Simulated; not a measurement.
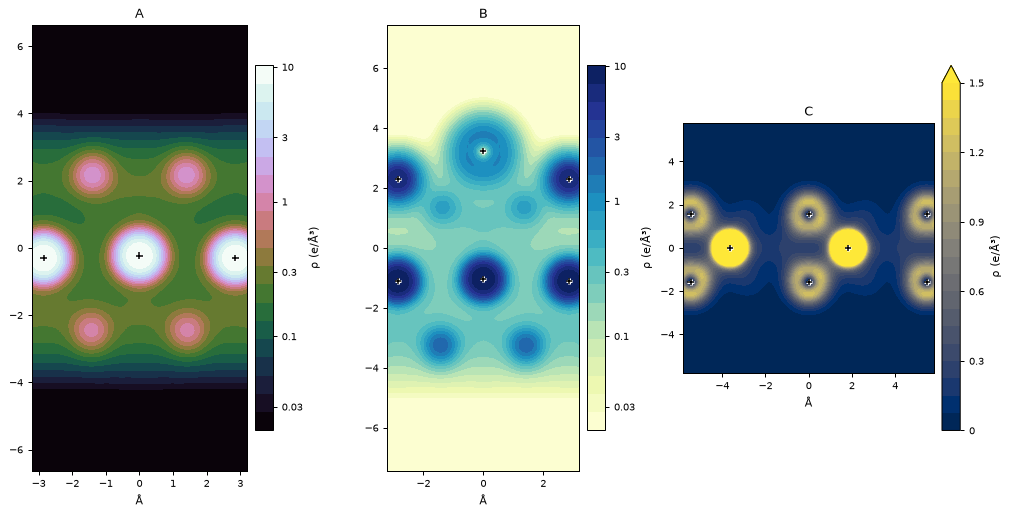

The valence pseudo-density of 3 systems, each on a plane through atoms (crosses mark nuclei in the plane).

Computed with an electronic-structure code, DFT PBE+D3(BJ), scalar-relativistic, plane waves, PAW.

System 1: Ti12CSO (slab), the (100) plane of the calculation cell, a cut from vacuum to vacuum. Computed without spin polarisation.

```xyz
15
Lattice="5.7103 0.0000 0.0000 -2.8551 4.9452 0.0000 0.0000 0.0000 25.5113" Properties=species:S:1:pos:R:3 pbc="T T T"
Ti    1.4275    0.8242    8.0001
Ti    0.0000    3.2968    8.0001
Ti    4.2827    0.8242    8.0001
Ti    2.8551    3.2968    8.0001
Ti    2.8627    1.6528   10.1966
Ti    1.4233    4.1186   10.1216
Ti   -0.0001    1.6460   10.2716
Ti   -1.4297    4.1221   10.2716
Ti   -1.4200    2.4770   12.5204
Ti    0.1128    0.0651   12.8516
Ti    1.5085    2.4879   12.5799
Ti    2.9088    0.0625   12.5799
O     1.4324    4.1238   13.5292
C     1.5258    0.8809   13.9049
S     2.9593    1.7085   14.4575
```

System 2: Ti (slab), the (100) plane of the calculation cell, a cut from vacuum to vacuum. Not relaxed (largest force component 1.0 eV/Å); computed without spin polarisation.

```
Ti
1.0
     5.71028    0.00000    0.00000
    -2.85514    4.94525    0.00000
     0.00000    0.00000   25.51132
Ti
12
Cartesian
  1.4275 0.8242 8.0001
  0.0000 3.2968 8.0001
  4.2827 0.8242 8.0001
  2.8551 3.2968 8.0001
  2.8627 1.6528 10.1966
  1.4233 4.1186 10.1216
  -0.0001 1.6460 10.2716
  -1.4297 4.1221 10.2716
  -1.4200 2.4770 12.5204
  0.1128 0.0651 12.8516
  1.5085 2.4879 12.5799
  2.9088 0.0625 12.5799
```

System 3: WS2 (slab), the (110) plane of the calculation cell, a cut from vacuum to vacuum. 

Q: Which map belongs to which system?

A: Panel A is system 2, Ti: the plane holds Ti. Panel B is system 1, Ti12CSO: the plane holds Ti, O and S. Panel C is system 3, WS2: the plane holds S and W. W–S (2.41 Å): ρ is about 0.63 e/Å³ halfway.

Wall-clock times: PBE+D3(BJ) single point (2 runs, 12 atoms), 6.8 to 18 s each; PBE+D3(BJ) relaxation (15 atoms), 22 min. They ran on 4 threads of Arm Neoverse N1 or Arm Neoverse V2. Launch command: `dft run input.yaml --threads 4 --pin off --max-ram 10240MiB --backend cpu --events-out ev --progress --plain --runs-dir out`. The times give a sense of scale, and aren't a controlled comparison. The hosts were shared with other jobs. The program was a development build.
